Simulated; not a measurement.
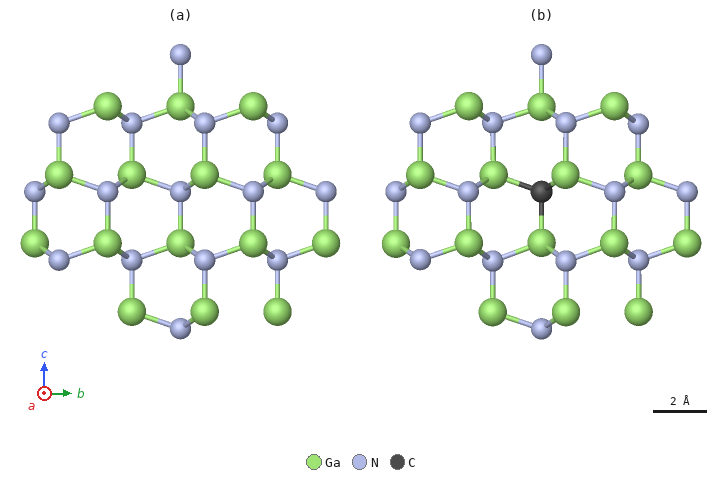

Left: perfect GaN. Right: the same region with one point defect, after relaxing the atoms in a supercell of 36 sites. Style: ball-and-stick. Shown: the atoms within 6.0 Å of one point, in a slice 4.2 Å thick across the line of sight, along the a axis.

All numbers below come from an electronic-structure code, DFT PBEsol, scalar-relativistic, plane waves, PAW. (plane-wave cutoff 420 eV; k-point mesh 2 × 2 × 2; occupations gaussian; smearing width 0.01 eV; mesh shifted by (0.5, 0.5, 0.5); no spin polarisation) The cell is small and the k-mesh coarse, so the numbers are rough. A uniform background neutralises the charged cell. The axes drawn are those of the host's conventional cell.

Which defect is it?

A nitrogen atom is replaced by carbon.

The charge state of the cell is −1.

How does the lattice respond?

In the host the N atom has 4 Ga at 1.95 Å; the C atom ends with 4 Ga at 1.92 to 1.93 Å. Of the host's atoms, a nitrogen atom moves furthest from its site, by 0.03 Å.

Wall times with 36 atoms in the input, where recorded: PBEsol single point, 20 s; PBEsol relaxation, 2.6 min. They ran on 4 threads of AMD EPYC (Zen 3). The times give a sense of scale, and aren't a controlled comparison. The machines were shared, and the program was a development build.
